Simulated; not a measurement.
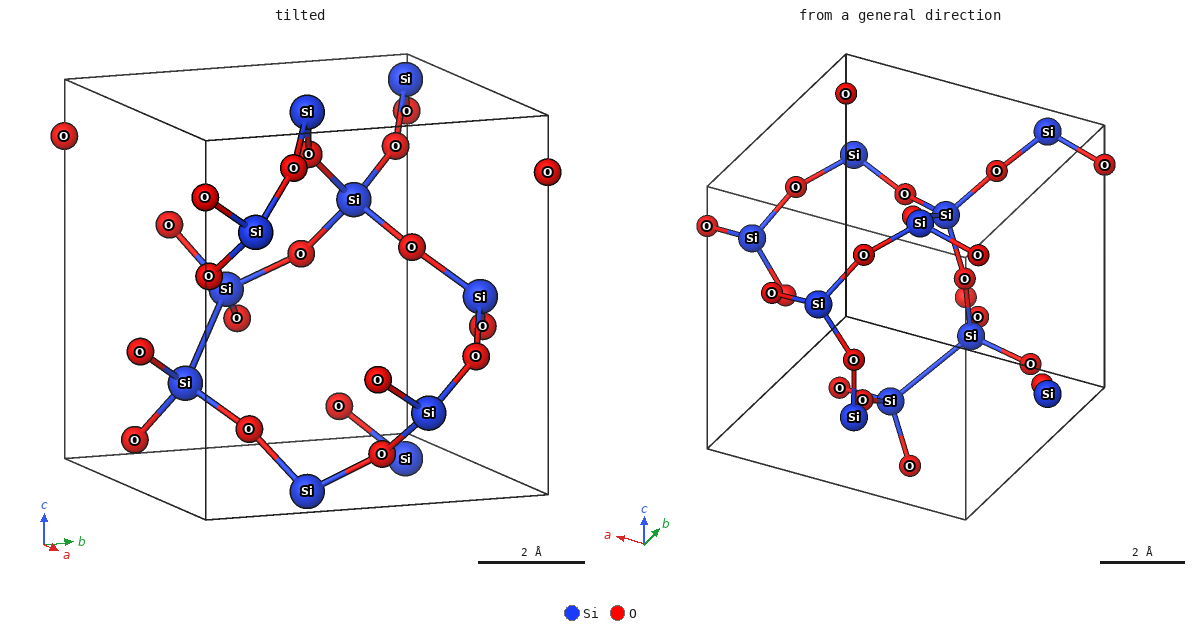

This ball-and-stick model is shown slightly off an axis and from a general direction. The edges of the supercell are marked. The host is SiO$_{2}$, in a cell of 24 sites, and the cell is neutral.

**Describe the defect.**

An oxygen vacancy. Around the empty site lie two Si at about 1.4 Å.

Method used: DFT PBEsol, scalar-relativistic, plane waves, PAW. It ran with a plane-wave cutoff of 420 eV, a 2×2×2 k-point grid, Gaussian smearing of 0.02 eV, collinear spins.

**Is there a net spin in the supercell?**

No net moment in this solution.

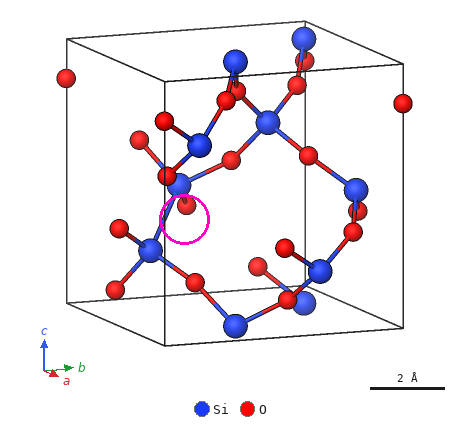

The same cell with a ring at the defect's site.

The atoms were relaxed in the host's cell with the program, DFT PBEsol, scalar-relativistic, plane waves, PAW.

The PBEsol relaxation behind this (23 atoms in its input) took 32 s of wall time on 8 threads of Arm Neoverse V2, with a peak memory of 1.3 GiB. The machine was shared with other jobs. The program was a development build.
